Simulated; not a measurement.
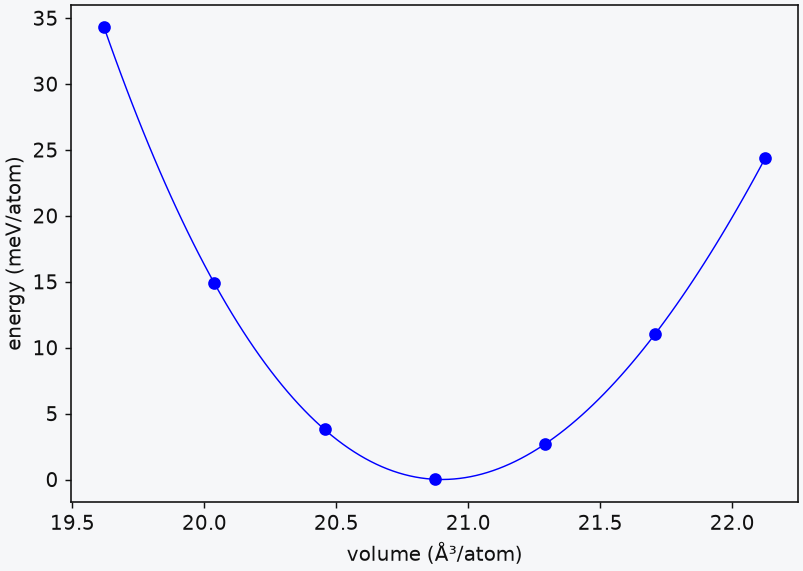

The figure shows the energy against volume.

Computed with an electronic-structure code: plane-wave DFT, no spin polarisation; energies at scaled volumes of the given cell, shape and fractions fixed, counted from the fit's minimum, third-order Birch-Murnaghan fit. Level: PBEsol.

For which of these solids was it computed?
A. In, Im-3m (No. 229)
B. HfBe₂, P6/mmm (No. 191)
C. BiAu₂, Fd-3m (No. 227)

C, BiAu₂: energy from 0.01 meV/atom to 34.30 meV/atom, V0 20.9 Å³/atom, B0 123 GPa. The others give: In, energy from 0.11 meV/atom to 26.70 meV/atom, V0 25.77 Å³/atom, B0 41.7 GPa; HfBe₂, energy from 0.01 meV/atom to 29.71 meV/atom, V0 12.83 Å³/atom, B0 131 GPa.

For BiAu₂, limits of the calculation: spin-orbit coupling left out, heavy elements.

For HfBe₂, limits of the calculation: shape and atomic fractions are frozen while scaling, which makes layered, chain and framework solids too stiff.

Run times: 3 timed runs behind this (PBEsol equation of state) needed 7.8 to 53 s of wall time each, on 1 to 2 threads of Intel Xeon 6975P-C (Granite Rapids) or Intel Xeon at 2.3 GHz. The hosts were shared with other jobs. The program was a development build.
